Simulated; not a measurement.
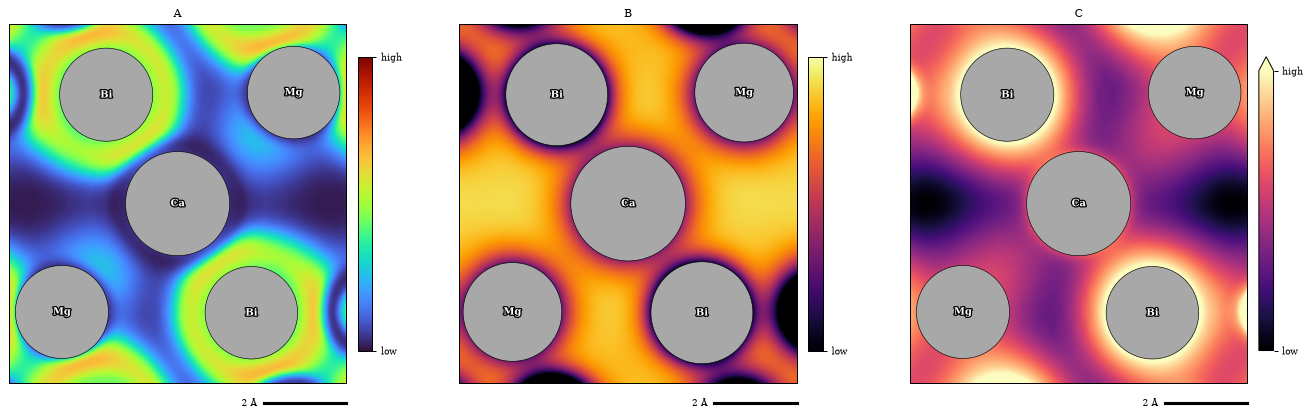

CaMg₂Bi₂: 3 fields on the (11̄0) plane of the conventional cell, with unlabelled colour scales. Grey discs cover the atomic cores.

Space group P1; changed on purpose from its base cell (all atoms moved at random, cell strained at random); not relaxed (largest force 0.4 eV/Å); computed pressure about 5 GPa in this cell.

Computed with DFT PBE, scalar-relativistic, plane waves, PAW.

### Match the panels to the quantities (electron localisation function, electrostatic potential energy of an electron and valence pseudo-density).

Panel A: electron localisation function. Panel B: electrostatic potential energy of an electron (low next to the atoms, rising into the space between them). Panel C: valence pseudo-density. From the grid: Ca–Bi (3.15 Å): ρ is about 0.18 e/Å³ halfway, with its minimum of 0.15 e/Å³ about 1.4 Å from Ca; the ELF peaks at about 0.60 in the valence shell of Bi, 1.4 Å from its nucleus, and is about 0.45 at the midpoint.

The PBE single point behind this (5 atoms in its input) needed 89 s of wall time on one thread of Intel Xeon Platinum 8488C (Sapphire Rapids), with a peak memory of 1.1 GiB. The host was shared with other jobs. The program was a development build.
